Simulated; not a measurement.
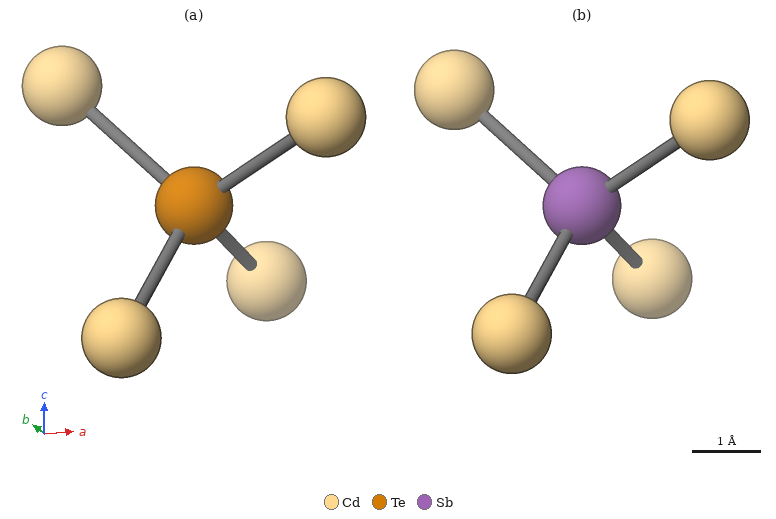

Left: perfect CdTe. Right: the same region with one point defect, after relaxing the atoms in a supercell of 54 sites. The picture is a ball-and-stick view of the atoms within 3.8 Å of one point, seen slightly off an axis.

Method: DFT, PBE, plane-wave PAW, default files, scalar-relativistic, frozen cores. Set-up: plane-wave cutoff 420 eV; k-point mesh 2 × 2 × 2; occupations fermi dirac; smearing width 0.01 eV; no spin polarisation. A uniform background neutralises the charged cell. The axes drawn are those of the host's conventional cell.

Question: Which defect is it?

Answer: A tellurium atom is replaced by antimony.

The charge state of the cell is −1.

Question: What does the relaxation do around it?

Answer: In the host the Te atom has 4 Cd at 2.72 Å; the Sb atom ends with 4 Cd at 2.63 Å. Of the host's atoms, a cadmium atom moves furthest from its site, by 0.09 Å. Relaxing the atoms from the host's sites lowers the energy by 0.15 eV.

Limits of the set-up: the cell is charged, on a uniform background, and energies carry no finite-size correction.

The run behind this (54 atoms in its input) needed 2.9 min of wall time on 4 threads of Intel Xeon 6975P-C (Granite Rapids), with a peak memory of 6 GiB. The command was `dft run input.yaml --threads 4 --pin off --max-ram 8192MiB --backend cpu --events-out ev --progress --plain --runs-dir out`. The machine was shared with other jobs. The program was a development build.
